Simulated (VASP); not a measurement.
# A series of single points on VRu

System: VRu (Pm-3m, 2 atoms in the cell).
Method: Kohn-Sham DFT of a periodic cell, PBE, VASP PAW PBE potentials, recommended, spin-polarised (VASP 6.6.1).

The 7 runs differ only in the geometry, by an even scaling of the cell at fixed fractional positions. The structure derives from an entry of the Crystallography Open Database.

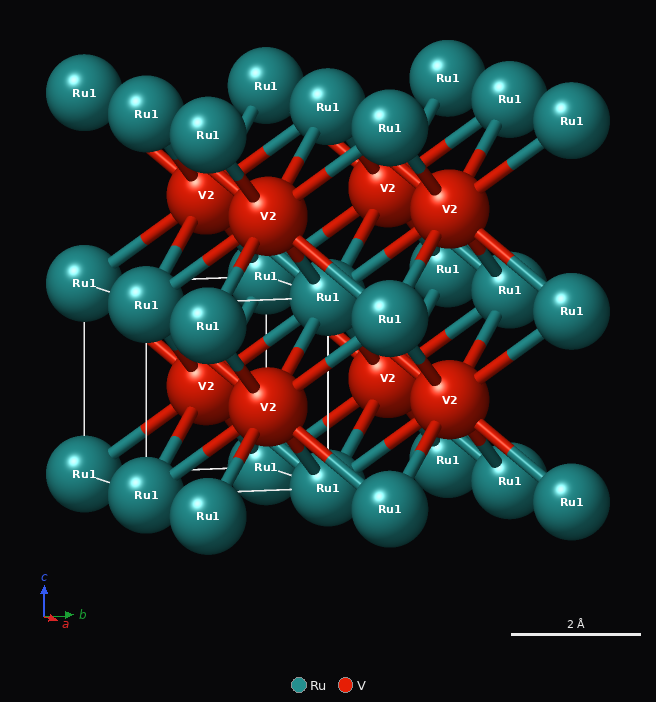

Figure 1. The structure of run 4 (ball-and-stick view of the cell of the calculation, repeated 2 × 2 × 2, seen slightly off an axis; atoms are numbered from 1 in the order of the input).

## INCAR of run 4
```
PREC     = Accurate       # precision mode
ENCUT    = 520            # plane-wave cutoff, eV
EDIFF    = 1E-7           # SCF threshold, eV
ISMEAR   = -1             # smearing method
SIGMA    = 0.05           # smearing width, eV
LREAL    = False          # projectors in reciprocal space
LASPH    = True           # aspherical terms in the spheres
NELM     = 150            # most SCF steps
ALGO     = Normal         # electronic algorithm
ISIF     = 2              # what is computed and relaxed
LWAVE    = False          # write WAVECAR
LCHARG   = False          # write CHGCAR
ISPIN    = 2              # spin polarisation
MAGMOM   = 1 2            # initial moments
LORBIT   = 11             # projections on sites
LMAXMIX  = 4              # l up to which the mixer works
GGA      = PE             # functional
NBANDS   = 24             # bands
```

## KPOINTS of run 4
```
regular mesh
0
Gamma
  9 9 9
```

## POSCAR of run 4
```
VRu
1.0
    2.9900000000      0.0000000000      0.0000000000
    0.0000000000      2.9900000000      0.0000000000
    0.0000000000      0.0000000000      2.9900000000
Ru V
1 1
Direct
    0.0000000000      0.0000000000      0.0000000000
    0.5000000000      0.5000000000      0.5000000000
```

Command:
```bash
cat potpaw_PBE.64/Ru_pv/POTCAR potpaw_PBE.64/V_sv/POTCAR > POTCAR
mpirun -np 1 vasp_std > vasp.out
```

Run 2 has the same physical settings and fractional positions; its lattice vectors (Å) are:
```
   2.949590    0.000000    0.000000
   0.000000    2.949590    0.000000
   0.000000    0.000000    2.949590
```

## Results, with one run withheld

| run | volume per atom (Å³) | free energy per atom, from the lowest run given (meV) | pressure (GPa) |
| --- | --- | --- | --- |
| 1 | 12.564 | 71.29 | 23.22 |
| 2 | 12.831 | ? | ? |
| 3 | 13.098 | 16.16 | 10.13 |
| 4 | 13.365 | 3.76 | 4.64 |
| 5 | 13.633 | 0.00 | −0.24 |
| 6 | 13.900 | 3.99 | −4.66 |
| 7 | 14.167 | 15.02 | −8.67 |

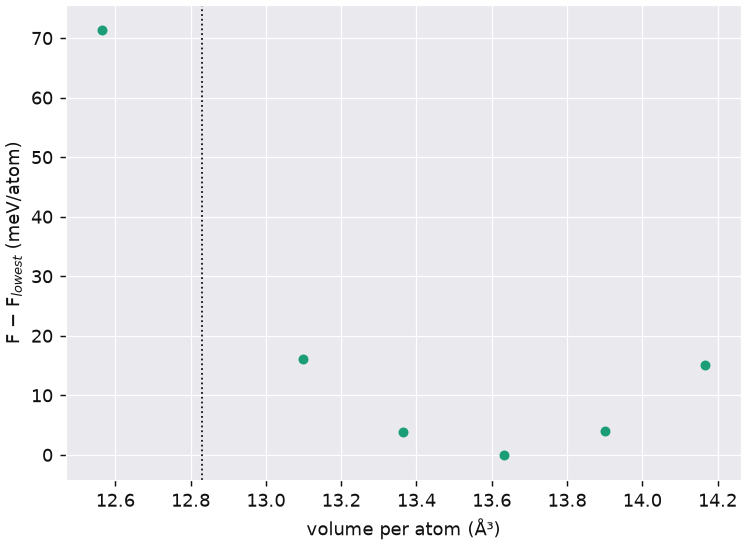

Figure 2. Free energy per atom of the runs given; the dotted line marks run 2.

What should run 2 give?

A cubic polynomial in V^(−2/3) (the Birch–Murnaghan form), fitted to the 6 runs given, misses them by at most 0.03 meV per atom. With x = V^(−2/3) − 0.17693 Å⁻², it reads F = 1.9164 + 2405.8 x + 7.4875e+05 x² + 1.3572e+06 x³ (meV per atom). At run 2 it gives 38.31 meV per atom, and the run itself gives 38.27. The slope of the fit gives a pressure −dF/dV of 16.41 GPa there, and the run prints 16.27 GPa. The two needn't agree exactly: the fit is approximate, and the printed stress carries an error of its own. The fit has its minimum at 13.623 Å³ per atom, where V d²F/dV² gives 238 GPa: the bulk modulus at this level, since symmetry fixes the shape and the positions.

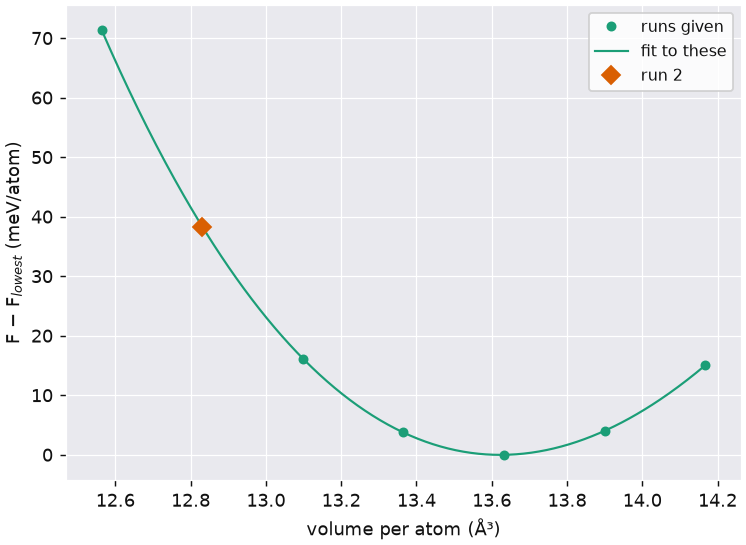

Figure 3. The fit and the withheld run.

## OSZICAR and lines of OUTCAR (run 2)
```
N       E                     dE             d eps       ncg     rms          rms(c)
DAV:   1     0.299795215657E+03    0.29980E+03   -0.15727E+04  3360   0.129E+03
DAV:   2    -0.132623038040E+02   -0.31306E+03   -0.30209E+03  3496   0.414E+02
DAV:   3    -0.203788508286E+02   -0.71165E+01   -0.70833E+01  4208   0.718E+01
DAV:   4    -0.204199886531E+02   -0.41138E-01   -0.41133E-01  3576   0.579E+00
DAV:   5    -0.204204419545E+02   -0.45330E-03   -0.45330E-03  3928   0.562E-01    0.256E+01
DAV:   6    -0.211971705631E+02   -0.77673E+00   -0.20740E+01  3712   0.334E+01    0.183E+01
DAV:   7    -0.192016378120E+02    0.19955E+01   -0.26220E+01  3720   0.370E+01    0.892E+00
DAV:   8    -0.186214380723E+02    0.58020E+00   -0.15577E+00  3624   0.908E+00    0.272E+00
DAV:   9    -0.186180245430E+02    0.34135E-02   -0.35619E-02  3864   0.152E+00    0.127E+00
DAV:  10    -0.186139731407E+02    0.40514E-02   -0.17968E-03  3752   0.327E-01    0.749E-01
DAV:  11    -0.186128911674E+02    0.10820E-02   -0.12445E-03  3560   0.342E-01    0.120E-01
DAV:  12    -0.186129430580E+02   -0.51891E-04   -0.20108E-04  3696   0.114E-01    0.523E-02
DAV:  13    -0.186129632902E+02   -0.20232E-04   -0.21329E-05  3888   0.308E-02    0.395E-02
DAV:  14    -0.186129990844E+02   -0.35794E-04   -0.69091E-05  3976   0.423E-02    0.328E-02
DAV:  15    -0.186130339573E+02   -0.34873E-04   -0.94016E-05  3792   0.425E-02    0.317E-02
DAV:  16    -0.186131074149E+02   -0.73458E-04   -0.58957E-04  3912   0.110E-01    0.207E-02
DAV:  17    -0.186131393279E+02   -0.31913E-04   -0.74560E-04  3960   0.120E-01    0.690E-03
DAV:  18    -0.186131428845E+02   -0.35566E-05   -0.20272E-05  3456   0.337E-02    0.127E-02
DAV:  19    -0.186131428756E+02    0.88112E-08   -0.35883E-06  4024   0.869E-03    0.570E-03
DAV:  20    -0.186131432088E+02   -0.33312E-06   -0.29415E-06  3872   0.952E-03    0.802E-03
DAV:  21    -0.186131432888E+02   -0.79991E-07   -0.13592E-07  2296   0.348E-03
   1 F= -.18613143E+02 E0= -.18600029E+02  d E =-.262294E-01  mag=     0.3017
[... from OUTCAR:]
  free energy    TOTEN  =       -18.61314329 eV
  energy without entropy =      -18.58691386  energy(sigma->0) =      -18.60002857
 E-fermi :  12.8207     XC(G=0): -13.8369     alpha+bet :-20.4018
  free  energy   TOTEN  =       -18.6131432888 eV
  energy  without entropy=      -18.5869138574  energy(sigma->0) =      -18.60002857
```

Wall times with 2 atoms in the input: PBE single point, 34 s; PBE equation of state (6 runs), 33 to 40 s each. They ran on one MPI rank of Intel Xeon Platinum 8488C (Sapphire Rapids). This isn't a like-for-like benchmark. The hosts were shared with other jobs.
